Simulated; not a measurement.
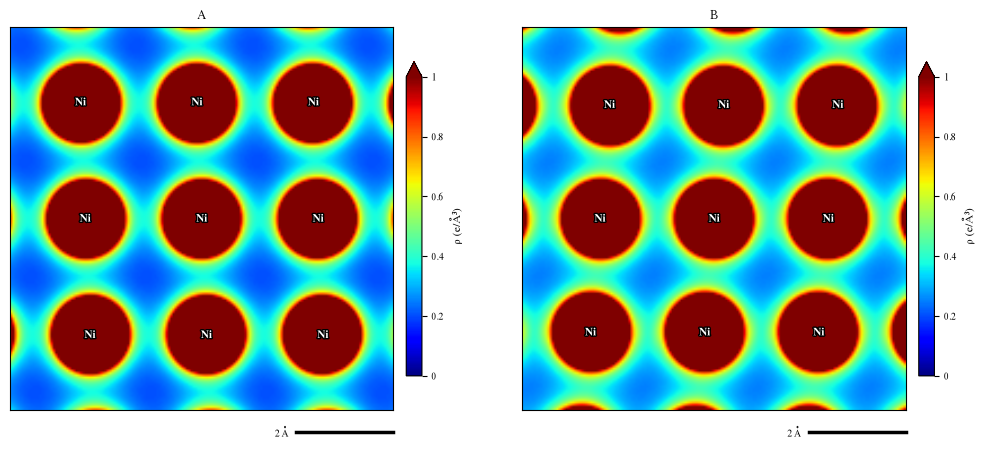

Ni. The valence electron density of two cells that differ in size and shape, on the (101) plane of each (indices in the axes of the calculation cell), at one length scale and on one colour scale: A has 10.0 Å³ an atom and B 8.8.

Space group I4/mmm; spin-polarised.

The calculation used DFT PBEsol, scalar-relativistic, plane waves, PAW.

Core electrons are frozen (PAW), and the valence fields are smoothed inside the atomic spheres.

The larger cell:

```
Ni
1.0
     0.00000    1.73158    1.66231
     1.73158    0.00000    1.66231
     1.73158    1.73158    0.00000
Ni
1
Direct
  0.00000 0.00000 0.00000
```

The smaller cell: a = 2.353 Å, b = 2.353 Å, c = 2.253 Å, α = 61.40°, β = 61.40°, γ = 57.21°.

> What does the compression do to the bonding and the properties?

From the larger cell to the smaller, one Ni–Ni contact goes from 2.40 to 2.35 Å, and the density at its midpoint from 0.38 to 0.41 e/Å³; the pressure goes from 11 to 58 GPa.

Timing: of two timed runs behind this (PBEsol single point), the shorter took 12 s of wall time and the longer 13 s, on 2 threads of AMD EPYC 9R45 (Zen 5). The hosts were shared, and the program was a development build.
